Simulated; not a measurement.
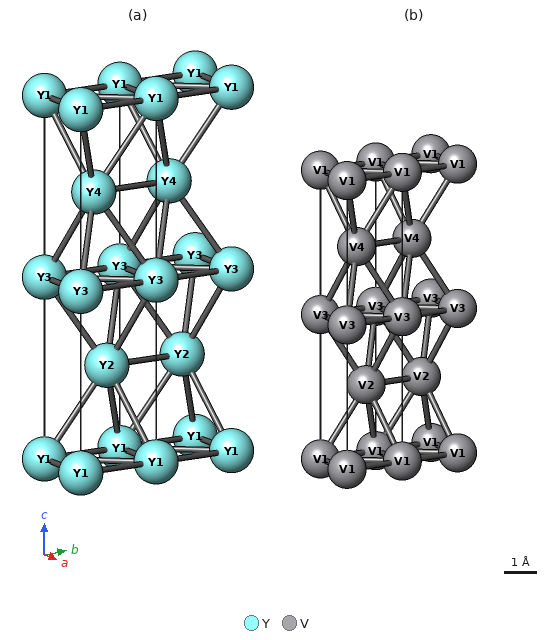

Left: crystalline Y (set up in P6_3/mmc). Right: the same structure after one change, at the same scale. Style: ball-and-stick. Shown: the cell of the calculation, repeated 1 × 2 × 1 with one cell outlined, slightly off an axis.

Level of theory: DFT PBE, scalar-relativistic, plane waves, PAW. Set-up: plane-wave cutoff 420 eV; occupations gaussian; smearing width 0.1 eV; no spin polarisation. The k-mesh is chosen for each cell (12×12×4, 18×18×6).

**Which change leads from the left to the right?**

Every yttrium atom is replaced by vanadium, which gives V. Cell and atoms are relaxed again (to zero pressure within 0.1 GPa, forces under 0.01 eV/Å).

**What does the change do?**

The volume per atom goes from 32.47 to 13.85 Å³. The drawn cell changes as follows: a = b 3.598 → 2.637 Å (−26.7 %), c 11.584 → 9.202 Å (−20.6 %); the volume changes by −57.3 %. The space group stays P6_3/mmc (No. 194).

Of two of the runs behind this (PBE cell relaxation; inputs of 4 atoms), the shorter needed 41 s of wall time and the longer 53 s, on one thread of Arm Neoverse V1 or Intel Xeon Platinum 8488C (Sapphire Rapids). The hosts were shared, and the program was a development build.
